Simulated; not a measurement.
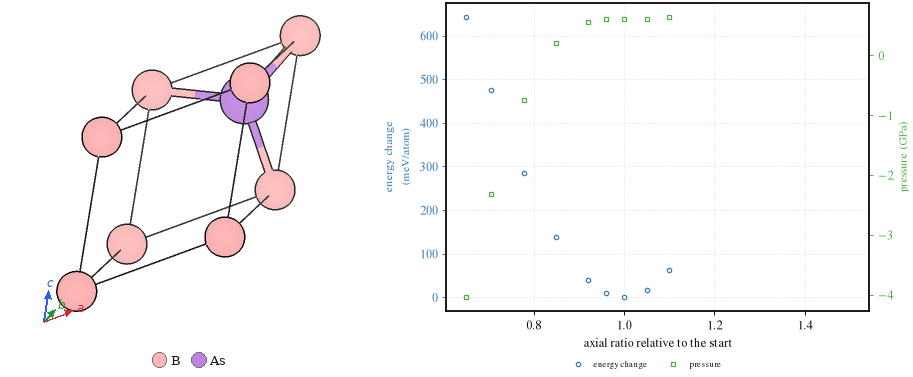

Plotted: energy change and pressure against relative axial ratio for BAs, space group F-43m (No. 216). The cell is drawn beside the plot.

Structure:
```yaml
crystal:
  lattice:
    - [0.00000, 2.38850, 2.38850]
    - [2.38850, 0.00000, 2.38850]
    - [2.38850, 2.38850, 0.00000]
  atoms:
    - { symbol: B, position: [0.00000, 0.00000, 0.00000] }
    - { symbol: As, position: [0.75000, 0.75000, 0.75000] }
```

Computed with an electronic-structure code: deformation of a crystal at fixed volume, lengths along the axis scaled against those across it, fractional coordinates fixed, by plane-wave density functional theory with PAW datasets, free energies less that of the undisturbed cell, pressure positive in compression; scalar-relativistic. Level: r2SCAN, no spin polarisation.

- wave cutoff: 500 eV
- k mesh: 12×12×12
- occupations: Gaussian
- smearing width: 0.05 eV
- k shift: (0, 0, 0) (mesh steps)
- start: as given
- path: tetragonal
- axis direction: (0, 0, 1) (Cartesian unit vector)

The points at relative axial ratio 1.200, 1.300, 1.414 and 1.500 are left out of the plot. What values does the calculation give there?

| axial ratio relative to the start | energy change (meV/atom) | pressure (GPa) |
| --- | --- | --- |
| 1.200 | 247 | 0.906 |
| 1.300 | 535 | 1.638 |
| 1.414 | 917 | 2.597 |
| 1.500 | 1165 | 2.414 |

Note: gap closes along the scan on a mesh chosen for the insulator; reference crystal is not relaxed.

Time and hardware: 13 of the runs behind this (r2SCAN single point; inputs of 2 atoms) took 14 to 43 s of wall time each (median 31 s), on one thread of Intel Xeon at 2.5 GHz (Skylake/Cascade Lake). Launch command: `dft run input.yaml --threads 1 --pin off --max-ram 2560MiB --backend cpu --events-out ev --progress --plain --runs-dir out`. The hosts were shared with other jobs. The program was a development build.
